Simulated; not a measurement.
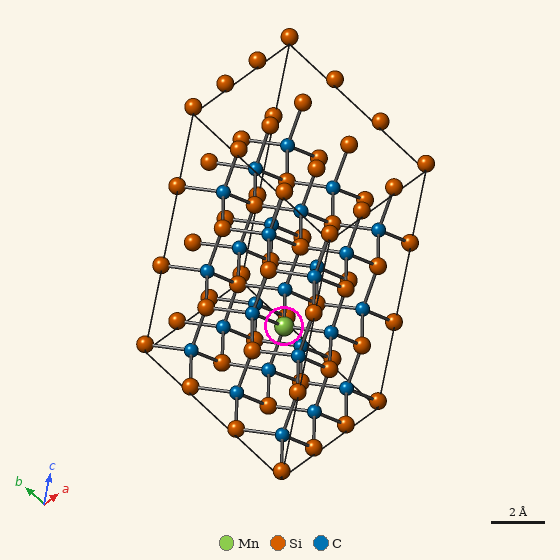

A ball-and-stick rendering, viewed from a general direction. The supercell is drawn as a box. The host is SiC, in a cell of 54 sites, and the cell carries a charge of +1. A ring marks the defect's site.

**Where does the cell differ from the host, and how?**

Manganese on a silicon site (a substitutional impurity). It is bonded to four C in a tetrahedral arrangement at about 1.9 Å.

Computational set-up: DFT PBE, scalar-relativistic, plane waves, PAW, E_cut = 420 eV, k-mesh 1×1×1, Gaussian smearing of 0.01 eV, collinear spins.

**Is a magnetic moment found?**

Yes, 2.0 μB in the cell.

The atoms were relaxed in the host's cell with the program, DFT PBE, scalar-relativistic, plane waves, PAW.

Run time: a run of the PBE relaxation behind this (54 atoms in its input) took 23 s of wall time on 4 threads of Arm Neoverse N1, with a peak memory of 0.95 GiB. The machine was shared, so the time is rough. The program was a development build.
